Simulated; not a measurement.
# Rb2ReF6: 5 runs along one coordinate

System: Rb2ReF6 (P-3m1, 9 atoms in the cell).
Method: Kohn-Sham DFT of a periodic cell, PBE, built-in PAW, no spin polarisation.

The 5 runs differ only in the geometry, by an even scaling of the cell at fixed fractional positions. The structure derives from a Materials Project entry.

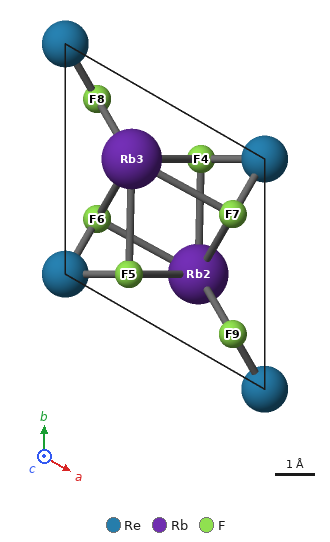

Figure 1. The structure of run 3 (ball-and-stick view of the cell of the calculation, along the c axis; atoms are numbered from 1 in the order of the input).

### Input of run 3
```yaml
crystal:
  lattice:
    - [6.0228914524, 0.0, 0.0]
    - [-3.0114457262, 5.215977002, 0.0]
    - [0.0, 0.0, 4.7093619901]
  atoms:
    - { symbol: Re, position: [0.0, 0.0, 0.5] }
    - { symbol: Rb, position: [0.6666666667, 0.3333333333, 0.20588895] }
    - { symbol: Rb, position: [0.3333333333, 0.6666666667, 0.79411105] }
    - { symbol: F, position: [0.6807955, 0.84039775, 0.27457161] }
    - { symbol: F, position: [0.3192045, 0.15960225, 0.72542839] }
    - { symbol: F, position: [0.15960225, 0.3192045, 0.27457161] }
    - { symbol: F, position: [0.84039775, 0.6807955, 0.72542839] }
    - { symbol: F, position: [0.15960225, 0.84039775, 0.27457161] }
    - { symbol: F, position: [0.84039775, 0.15960225, 0.72542839] }
hamiltonian:
  xc: pbe
  pseudopotentials: { kind: paw }
kpoints:
  mp_grid: { grid: [5, 5, 6] }
scf:
  occupations: { method: fermi_dirac, width: 0.05 }
output:
  forces: true
  stress: true
  eigenvalues: true
```

Command:
```bash
dft run input.yaml --threads 4 --pin off --max-ram 11264MiB --backend cpu --events-out ev --progress --plain --runs-dir out
```

Lattice vectors (Å) and fractional positions of run 3:
```
   6.022891    0.000000    0.000000
  -3.011446    5.215977    0.000000
   0.000000    0.000000    4.709362
Re  0.000000  0.000000  0.500000
Rb  0.666667  0.333333  0.205889
Rb  0.333333  0.666667  0.794111
F   0.680795  0.840398  0.274572
F   0.319205  0.159602  0.725428
F   0.159602  0.319205  0.274572
F   0.840398  0.680795  0.725428
F   0.159602  0.840398  0.274572
F   0.840398  0.159602  0.725428
```

Run 4 differs from it as follows:
```diff
-    - [6.0228914524, 0.0, 0.0]
-    - [-3.0114457262, 5.215977002, 0.0]
-    - [0.0, 0.0, 4.7093619901]
+    - [6.1021491132, 0.0, 0.0]
+    - [-3.0510745566, 5.2846161497, 0.0]
+    - [0.0, 0.0, 4.7713343863]
```

### Results, with one run withheld

| run | volume per atom (Å³) | free energy per atom, from the lowest run given (meV) | pressure (GPa) |
| --- | --- | --- | --- |
| 1 | 15.452 | 29.11 | 7.94 |
| 2 | 16.110 | 5.63 | 3.67 |
| 3 | 16.438 | 0.00 | 1.87 |
| 4 | 17.096 | ? | ? |
| 5 | 17.425 | 2.63 | −2.48 |

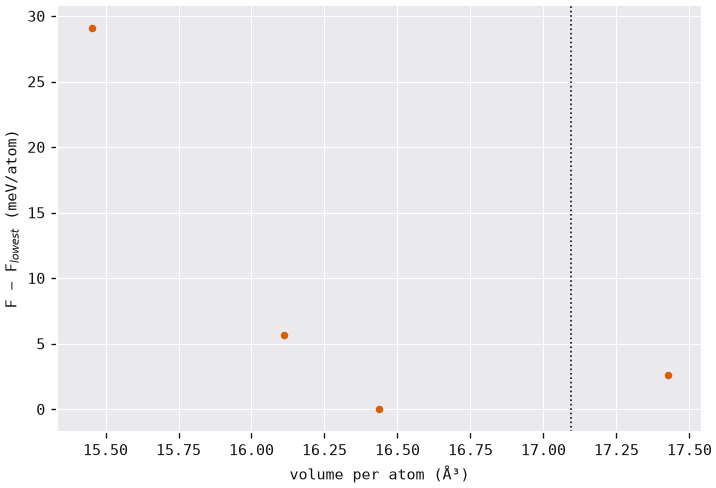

Figure 2. Free energy per atom of the runs given; the dotted line marks run 4.

Estimate the energy of run 4 from the others.

A quadratic polynomial in V^(−2/3) (the Birch–Murnaghan form), fitted to the 4 runs given, misses them by at most 0.03 meV per atom. With x = V^(−2/3) − 0.15536 Å⁻², it reads F = 1.4392 + 2428.9 x + 3.9688e+05 x² (meV per atom). At run 4 it gives −1.24 meV per atom, and the run itself gives −1.16. The slope of the fit gives a pressure −dF/dV of −1.21 GPa there, and the run prints −1.19 GPa. The fit has its minimum at 16.825 Å³ per atom, where V d²F/dV² gives 77.9 GPa. Cell shape and fractional positions are held, so this is the stiffness under even scaling; the relaxed bulk modulus wasn't computed.

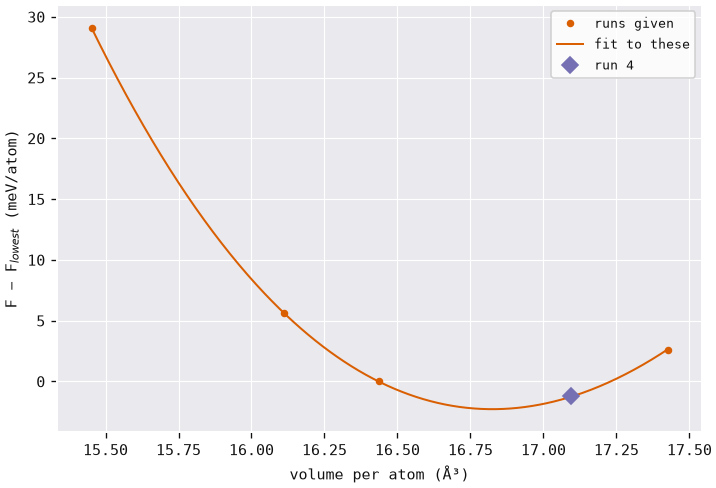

Figure 3. The fit and the withheld run.

### Output, shortened to warnings, some set-up lines, iterations and results (run 4)
```
Basis set: ecut = 420 eV, 2973 PW (Γ), exchange–correlation on 90×90×64 points (8 copies of the dense FFT grid, shifted against one another)
Symmetry: 12 space group operations
k-points: 24 of 150
Initial density: superposition of atomic densities (neutral atoms: chi_scale 0, normalization atom), corrected by the library's trained network
[...]
SCF iter   1: F=—  HF=-22257.529650 eV  |F-HF|=—  |Δ(HF+E_count)|=         —  Δρ=1.86e-3  dr2=2.25e-3  ethr=1.77e-3  ⟨swp⟩=6.2  Hψ=4353  notcnv=0  defer=24
SCF iter   2: F=—  HF=-22257.537897 eV  |F-HF|=—  |Δ(HF+E_count)|=   8.25e-3  Δρ=7.09e-3  dr2=3.47e-2  ethr=2.99e-6  ⟨swp⟩=2.8  Hψ=2516  notcnv=0  defer=82
SCF iter   3: F=—  HF=-22257.534557 eV  |F-HF|=—  |Δ(HF+E_count)|=   3.34e-3  Δρ=7.66e-4  dr2=4.12e-4  ethr=2.99e-6  ⟨swp⟩=2.0  Hψ=1980  notcnv=0  defer=82
SCF iter   4: F=—  HF=-22257.534515 eV  |F-HF|=—  |Δ(HF+E_count)|=   4.29e-5  Δρ=1.28e-4  dr2=2.15e-5  ethr=5.49e-7  ⟨swp⟩=1.0  Hψ=1046  notcnv=0  defer=82
SCF iter   5: F=—  HF=-22257.534613 eV  |F-HF|=—  |Δ(HF+E_count)|=   9.81e-5  Δρ=6.39e-5  dr2=7.42e-6  ethr=2.86e-8  ⟨swp⟩=2.2  Hψ=1602  notcnv=0  defer=82
SCF iter   6: F=—  HF=-22257.534613 eV  |F-HF|=—  |Δ(HF+E_count)|=   2.09e-7  Δρ=5.26e-5  dr2=6.55e-6  ethr=9.89e-9  ⟨swp⟩=1.0  Hψ=1046  notcnv=0  defer=82
SCF iter   7: F=—  HF=-22257.534613 eV  |F-HF|=—  |Δ(HF+E_count)|=   3.84e-7  Δρ=4.14e-5  dr2=4.52e-6  ethr=8.73e-9  ⟨swp⟩=1.0  Hψ=1046  notcnv=0  defer=82
SCF iter   8: F=—  HF=-22257.534612 eV  |F-HF|=—  |Δ(HF+E_count)|=   8.64e-7  Δρ=2.05e-5  dr2=6.63e-7  ethr=6.03e-9  ⟨swp⟩=2.0  Hψ=1113  notcnv=0  defer=82
SCF iter   9: F=-22257.534612 eV  HF=-22257.534612 eV  |F-HF|=1.06e-9  |Δ(HF+E_count)|=   1.48e-7  Δρ=3.47e-6  dr2=1.08e-8  ethr=1.33e-10  ⟨swp⟩=8.9  Hψ=5548  notcnv=0
SCF 1 converged in 9 iterations: F = -22257.534612 eV  dr2 = 1.08e-8
SCF converged after 9 iterations
Free energy (F): -22257.534612 eV
Harris-Foulkes:  -22257.534612 eV  (|F-HF|=1.06e-9)
Internal energy: -22257.348907 eV  (E = F + TS)
E sigma→0 (E₀):  -22257.441759 eV
Entropy (-TS):   -0.185704 eV (-20.634 meV/atom)
Fermi energy:    6.370504 eV
--- Per-component energies (eV) ---
  E_band       = -679.794445
  E_kinetic    = 2156.370770
  E_local      = -6840.818993  (includes V_loc(G=0)·N_el)
  E_nonlocal   = 837.765581
  E_hartree    = 2482.125172
  E_xc         = -1139.975654
  E_vxc        = -1186.155906  (∫ρ·V_xc dr)
  E_paw        = -15096.769298  (= ΣΔE_a)
  E_vpaw       = -611.216182  (= ΣTr[D̂ρ^β])
  E_aug_tail   = 0.012239  (compensation charges beyond the density's cutoff)
  E_ewald      = -4656.058725
  E_smearing   = -0.185704  (= −TS)
  E_closure    = -0.000000  (closes the sum)
  Σ components = -22257.534612   (vs F -22257.534612, Δ=0.00e0)
--- Forces (eV/Å), atoms counted from 1 ---
  atom   1  Re     0.00000000     0.00000000     0.00000000
  atom   2  Rb     0.00000000    -0.00000000     0.02232899
  atom   3  Rb     0.00000000     0.00000000    -0.02232899
  atom   4  F      0.42373124     0.24464134     0.32065938
  atom   5  F     -0.42373124    -0.24464134    -0.32065938
  atom   6  F      0.00000000    -0.48928269     0.32065938
  atom   7  F      0.00000000     0.48928269    -0.32065938
  atom   8  F     -0.42373124     0.24464134     0.32065938
  atom   9  F      0.42373124    -0.24464134    -0.32065938
  max |Σ_I F_I| component: 5.55e-17 eV/Å
--- Stress (GPa, compression-positive) ---
       -1.439833       0.000000       0.000000
        0.000000      -1.439833       0.000000
       -0.000000       0.000000      -0.691674
  P = ⅓ Tr σ = -1.1904 GPa (-11.904 kbar)
```

Notes: Spin–orbit coupling is left out, which matters for Re. The cell holds an odd number of electrons but the run has no spin polarisation.

Cost: 5 timed runs behind this (PBE single point; inputs of 9 atoms) needed 2.4 to 2.6 s of wall time each (median 2.5 s), on 4 threads of Arm Neoverse V2. The hosts were shared, so the times are rough. The program was a development build.
